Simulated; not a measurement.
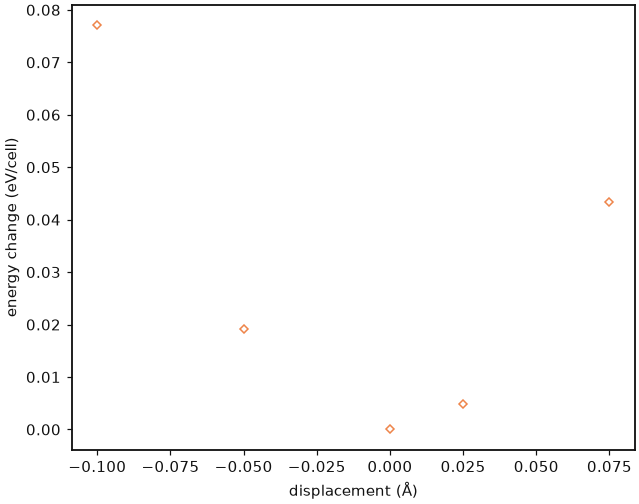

The plot gives the computed energy change against displacement for Ti₃Al, space group P6_3/mmc (No. 194).

Starting cell:
```
CELL_PARAMETERS angstrom
5.68780 0.00000 0.00000
-2.84390 4.92578 0.00000
0.00000 0.00000 4.60772
ATOMIC_POSITIONS crystal
Ti 0.83031 0.16969 0.25000
Ti 0.66062 0.83031 0.75000
Ti 0.83031 0.66062 0.25000
Ti 0.16969 0.83031 0.75000
Ti 0.33938 0.16969 0.25000
Ti 0.16969 0.33938 0.75000
Al 0.33333 0.66667 0.25000
Al 0.66667 0.33333 0.75000
```

Method: all atoms of one element of a crystal moved along a line, all else fixed, by plane-wave density functional theory with PAW datasets, free energies less that of the undisturbed cell, pressure positive in compression; scalar-relativistic. Level: PBEsol, no spin polarisation.

wave cutoff 420 eV; k mesh 12×12×10; occupations Gaussian; smearing width 0.15 eV; k shift (0, 0, 0) (mesh steps); start relaxed; moved element Ti; direction (0.5774, 0.5774, 0.5774) (Cartesian unit vector).

From this curve and the settings, what does the calculation give for the force along the direction (sum over moved atoms) and pressure at the same points?

The force along the direction (sum over moved atoms) falls from 1.55 eV/Å at displacement −0.100 Å to −1.16 eV/Å at 0.075 Å, and changes sign near 0.000 Å. The pressure goes from 0.249 GPa at displacement −0.100 Å to 0.146 GPa at 0.075 Å, not monotonically, with a low of 0.014 GPa at 0.000 Å.

```csv
displacement (Å),force along the direction (sum over moved atoms) (eV/Å),pressure (GPa)
-0.100,1.55,0.249
-0.050,0.77,0.073
0.000,0.00,0.014
0.025,-0.38,0.028
0.075,-1.16,0.146
```

Run times: 5 of the runs behind this (PBEsol single point; inputs of 8 atoms) took 6.1 to 62 s of wall time each (median 58 s), on 2 threads of AMD EPYC 9R45 (Zen 5). Launch command: `dft run input.yaml --threads 2 --pin off --max-ram 5120MiB --backend cpu --events-out ev --progress --plain --runs-dir out`. The hosts were shared, and the program was a development build.
